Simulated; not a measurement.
Consider BaCd.

```yaml
crystal:
  lattice:
    - [4.26448, 0.00000, 0.00000]
    - [0.00000, 4.26448, 0.00000]
    - [0.00000, 0.00000, 4.26448]
  atoms:
    - { symbol: Ba, position: [0.00000, 0.00000, 0.00000] }
    - { symbol: Cd, position: [0.50000, 0.50000, 0.50000] }
```

Space group Pm-3m; a structure from a database of computed crystals, not necessarily the ambient phase.

These are results of DFT PBE, scalar-relativistic, plane waves, PAW, not measurements.

Q: What will maps of the valence pseudo-density and electron localisation function show?

A: Ba–Cd (3.69 Å): the density is about 0.08 e/Å³ at the midpoint; the ELF is about 0.15 at the midpoint; no shared electron pair shows on this line.

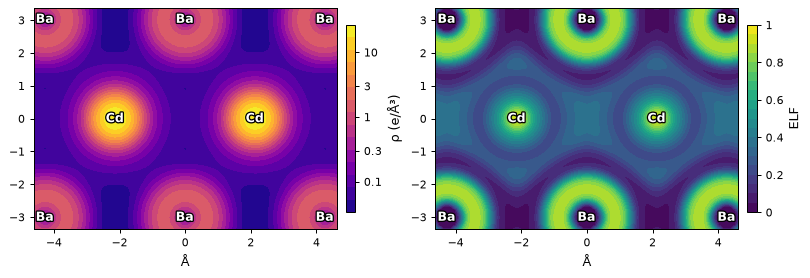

Computed valence pseudo-density and electron localisation function on the (110) plane of the conventional cell, in this order. 

The density is the valence pseudo-density of a PAW calculation; it isn't the true density close to the nuclei.

A run of the PBE cell relaxation behind this (2 atoms in its input) took 11 s of wall time on 2 threads of Arm Neoverse V1, with a peak memory of 0.35 GiB. The host was shared, and the program was a development build.
